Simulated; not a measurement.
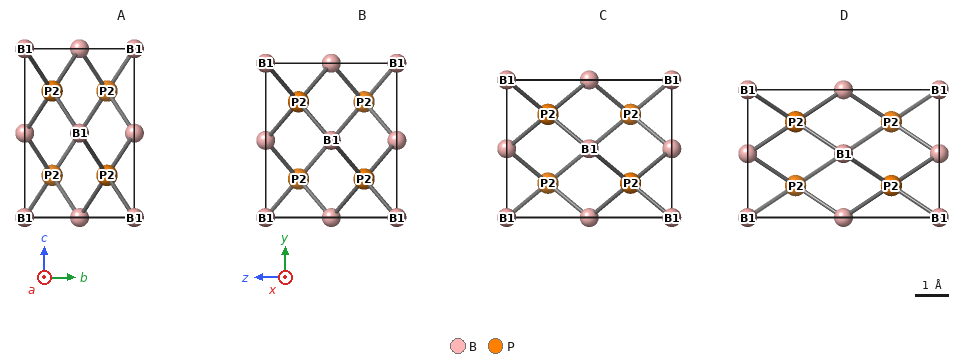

Frames of a one-coordinate scan of a crystal of BP (F-43m). x, y and z are the Cartesian axes of the input. A ball-and-stick model of the conventional cell (4 times the calculation's cell), seen along the a axis. Lengths and directions refer to the drawn axes.

Method: DFT PBE, scalar-relativistic, plane waves, PAW. Settings: plane-wave cutoff 420 eV; k-point mesh 12 × 12 × 12; occupations gaussian; smearing width 0.05 eV; no spin polarisation. Energies (free energies at the smearing named) are counted from the relaxed crystal.

What is being scanned?

The ratio of the cell's length along z to its lengths across, counted as 1 for the reference, is changed at fixed volume (a tetragonal or Bain path), with the atoms kept at their fractional coordinates. In the frames the relative ratio is 0.65 (A), 0.85 (B), 1.20 (C), 1.50 (D). Their energies are 663 meV/atom, 144 meV/atom, 250 meV/atom, 1152 meV/atom.

Time and hardware: 13 of the runs behind this (PBE single point; inputs of 2 atoms) needed 2.3 to 4.3 s of wall time each (median 3.3 s), on one thread of Arm Neoverse V2. The hosts were shared, so the times are rough. The program was a development build.
